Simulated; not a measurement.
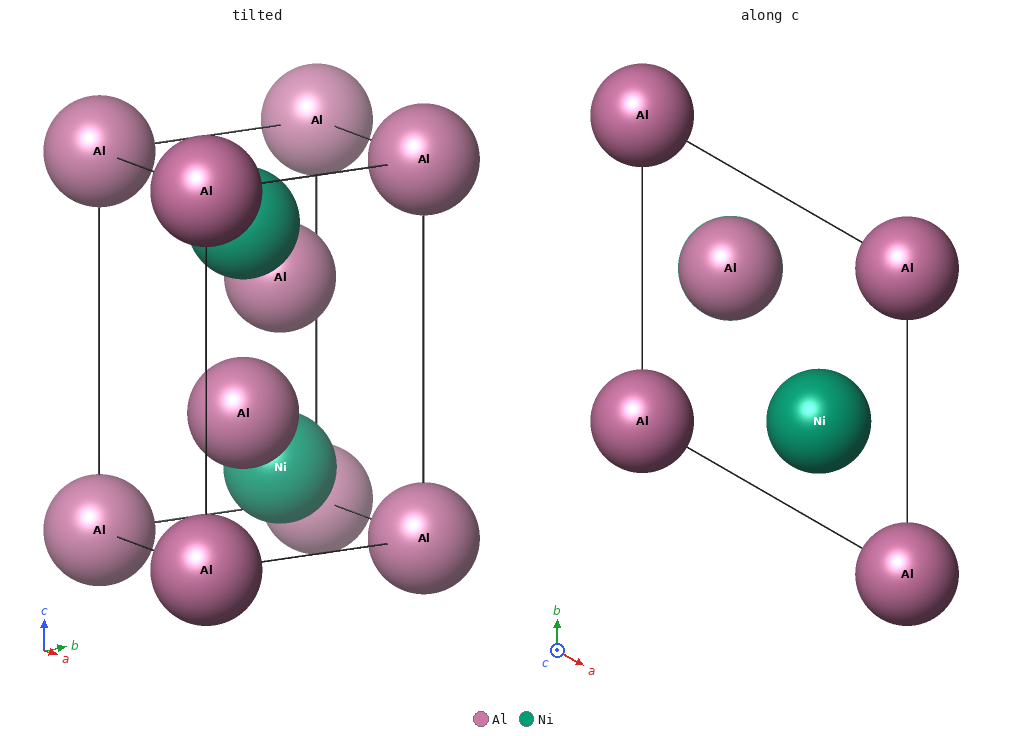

We look at a spheres-only model of the crystal slightly off an axis and along the c axis. The parallelepiped is the conventional unit cell.

Al₃Ni₂, space group P-3m1 (No. 164), a = 4.21 Å, b = 4.21 Å, c = 4.86 Å, α = 90.00°, β = 90.00°, γ = 120.00°.

The numbers come from DFT r2SCAN, scalar-relativistic, plane waves, PAW, using a kinetic-energy cutoff of 500 eV, Brillouin-zone sampling on a 12×12×10 mesh, Gaussian smearing of 0.15 eV, no spin polarisation (a spin-restricted run, not always the ground state).

**Classify it as metallic or gapped, with the value.**

No gap: in this calculation bands cross the Fermi level.

**How far is the cell from zero pressure?**

The computed pressure is -11.0 GPa (stretched: it would shrink). The stress isn't hydrostatic: its largest component is 14.0 GPa in size.

Provenance: a structure listed in the Materials Project. The cell was then strained or its atoms displaced on purpose. It was run through an electronic-structure code as a DFT input.

At this level of theory the run's own cell isn't at rest (stretched, at -11 GPa), so its distances can differ from those at equilibrium, the more so the softer the solid.

The r2SCAN single point behind this (5 atoms in its input) took 47 s on 2 threads of AMD EPYC (Zen 3), with a peak memory of 0.76 GiB. The command was `dft run input.yaml --threads 2 --pin off --max-ram 5120MiB --backend cpu --events-out ev --progress --plain --runs-dir out`. The host was shared, and the program was a development build.
